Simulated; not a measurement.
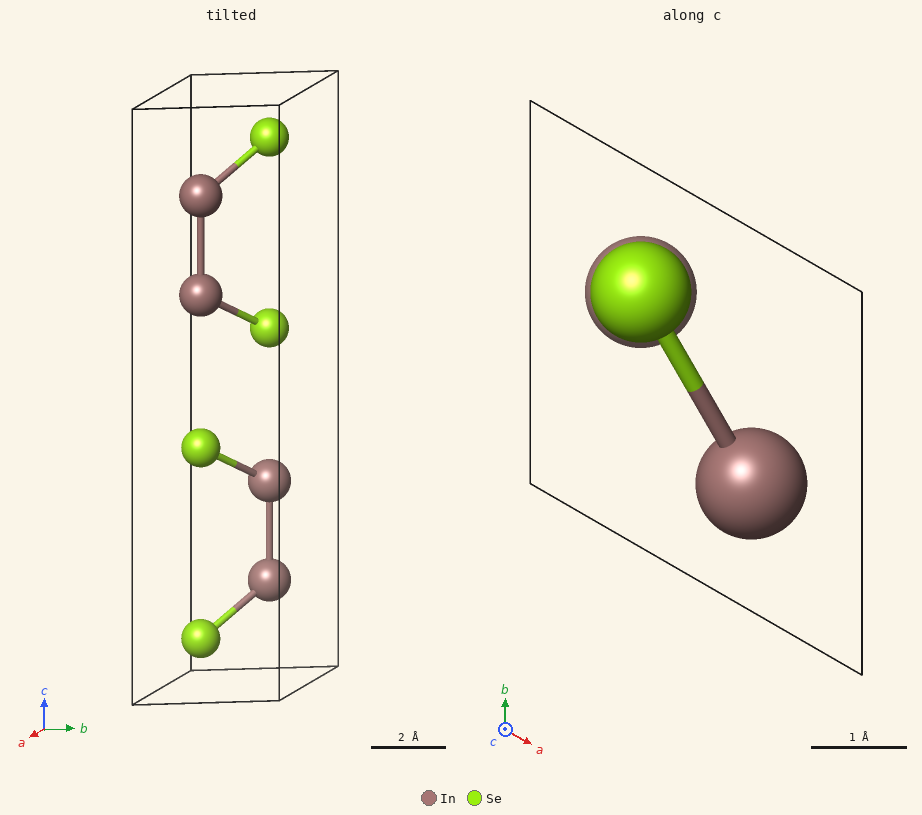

Ball-and-stick representation of a periodic structure, projected slightly off an axis and along the c axis. The conventional unit cell is drawn as a box.

InSe, space group P6_3/mmc (No. 194), a = 4.032 Å, b = 4.032 Å, c = 16.762 Å, α = 90.00°, β = 90.00°, γ = 120.00°. Source of the structure: a structure as deposited in the Crystallography Open Database. Earlier steps of the study may have refined or changed the cell and positions. It went into a calculation with the program.

This one geometry was computed with an electronic-structure code (DFT, plane waves, PAW) at three levels of theory: r2SCAN, PBE+D3(BJ) and PBEsol.

Q: How does the band gap change with the level of theory?

A: PBEsol: a gap of 0.27 eV, direct; PBE+D3(BJ): a gap of 0.37 eV, direct; r2SCAN: a gap of 0.79 eV, direct.

Q: Collect the results in a table.

A:
| level | cutoff (eV) | k-mesh of the run's cell | gap (eV) | pressure (GPa) |
| --- | --- | --- | --- | --- |
| r2SCAN | 500 | 12×12×2 | 0.79 | 0.1 |
| PBE+D3(BJ) | 420 | 12×12×2 | 0.37 | 0.0 |
| PBEsol | 420 | 12×12×2 | 0.27 | -0.8 |

Gaps are taken on the k-mesh or band path of each run.

Wall times with 8 atoms in the input: PBEsol single point, 1.7 min; PBE+D3(BJ) single point, 1.8 min; r2SCAN single point, 3 min. They ran on 2 threads of Arm Neoverse V2. This isn't a like-for-like benchmark. The hosts were shared with other jobs. The program was a development build.
